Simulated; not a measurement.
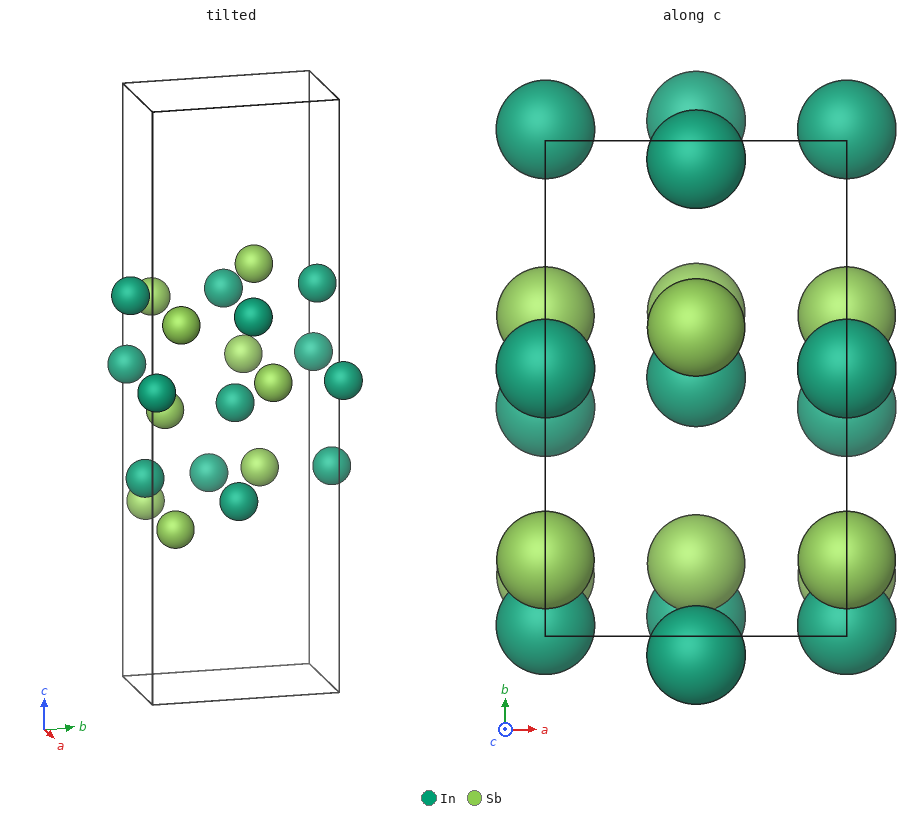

This spheres-only model is shown slightly off an axis and along the c axis. The simulation cell is drawn as a box.

What does the picture show?

Formula: InSb. The cell has 12 atoms, namely 6 In, 6 Sb. In takes three kinds of site: two a cell with three Sb in a distorted trigonal planar arrangement; two a cell with four Sb in a distorted tetrahedral arrangement; two a cell with four Sb in a tetrahedral arrangement. Sb takes three kinds of site: two a cell with three In in a trigonal pyramidal arrangement; two a cell with four In in a distorted tetrahedral arrangement; two a cell with four In in a tetrahedral arrangement.

The structure comes from a structure listed in the Materials Project, from which, or from its relaxed cell, a slab was cut. The atoms were relaxed in a fixed cell with DFT PBE, scalar-relativistic, plane waves, PAW.

Timing: the PBE relaxation behind this (12 atoms in its input) took 30 min of wall time on one thread of Arm Neoverse V2, with a peak memory of 1.7 GiB. The host was shared with other jobs. The program was a development build.
